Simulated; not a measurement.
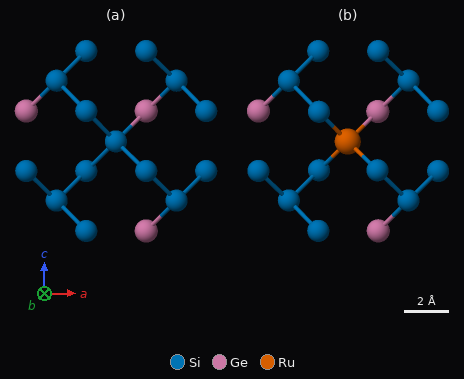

Left: perfect Si7Ge. Right: the same region with one point defect, after relaxing the atoms in a supercell of 32 sites. The picture is a ball-and-stick view of the atoms within 4.6 Å of one point, in a slice 4.2 Å thick across the line of sight, seen along the b axis.

Level of theory: DFT PBE, scalar-relativistic, plane waves, PAW. Settings: plane-wave cutoff 420 eV; k-point mesh 3 × 3 × 3; occupations gaussian; smearing width 0.02 eV; collinear spin. The cell is small and the k-mesh coarse, so the numbers are rough. A uniform background neutralises the charged cell. The axes drawn are those of the host's conventional cell.

### What kind of defect was made?

A silicon atom is replaced by ruthenium.

The charge state of the cell is −1.

### What does the relaxation do around it?

In the host the Si atom has 3 Si at 2.37 Å, 1 Ge at 2.41 Å; the Ru atom ends with 3 Si at 2.31 Å, 1 Ge at 2.39 Å. Of the host's atoms, a silicon atom moves furthest from its site, by 0.06 Å.

Wall time of the runs with 32 atoms in the input, where recorded: PBE single point, 4.3 s; PBE relaxation, 57 s. They ran on 4 threads of AMD EPYC 9R45 (Zen 5). The times give a sense of scale, and aren't a controlled comparison. The machines were shared, so the times are rough. The program was a development build.
